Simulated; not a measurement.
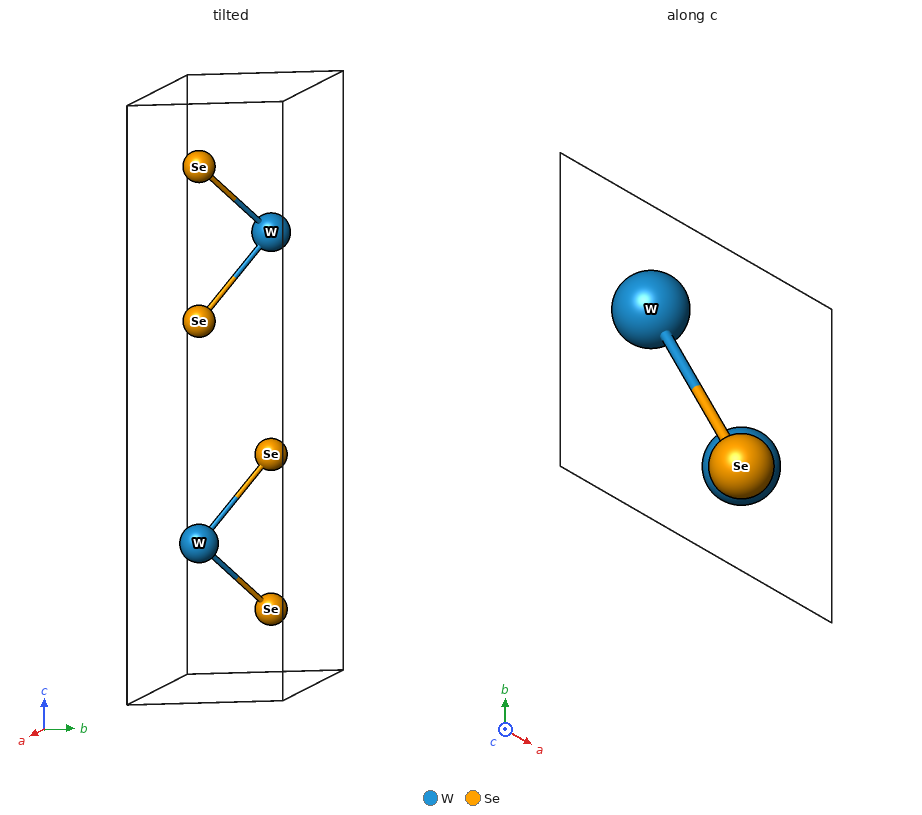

The image is a ball-and-stick drawing of a crystal, viewed slightly off an axis and along the c axis. The edges of the conventional unit cell are marked.

WSe$_{2}$, 2H molybdenite (MoS₂) type, space group P6_3/mmc (No. 194), a = 3.300 Å, b = 3.300 Å, c = 12.880 Å, α = 90.00°, β = 90.00°, γ = 120.00°. The initial geometry was a structure listed in the Materials Project. The cell was then strained or its atoms displaced on purpose. It went into a calculation with the program.

This one geometry was computed with an electronic-structure code (DFT, plane waves, PAW) at three levels of theory: HSE06, PBE and r2SCAN.

### Which level gives the highest pressure at this volume, and what does that say about its equilibrium volume?

Highest: PBE (4.0 GPa), which points to the largest equilibrium volume. Lowest, with the smallest volume: HSE06 (-0.4 GPa). Levels within 0.5 GPa of each other can't be told apart.

### How does the band gap change with the level of theory?

PBE: a gap of 0.92 eV, indirect; r2SCAN: a gap of 1.04 eV, indirect; HSE06: a gap of 1.39 eV, indirect.

### Collect the results in a table.

| level | cutoff (eV) | k-mesh of the run's cell | gap (eV) | pressure (GPa) |
| --- | --- | --- | --- | --- |
| HSE06 | 420 | 6×6×2 | 1.39 | -0.4 |
| PBE | 420 | 12×12×2 | 0.92 | 4.0 |
| r2SCAN | 500 | 12×12×2 | 1.04 | 1.9 |

Gaps are taken on the k-mesh, the band path or extra points of each run.

Wall-clock times with 6 atoms in the input: PBE single point, 4.1 s; r2SCAN single point, 10 s; HSE06 single point, 2.1 min. They ran on 4 threads of Arm Neoverse V1. Launch command: `dft run input.yaml --threads 4 --pin off --max-ram 5529MiB --backend cpu --events-out ev --progress --plain --runs-dir out`. This isn't a like-for-like benchmark. The hosts were shared, so the times are rough. The program was a development build.
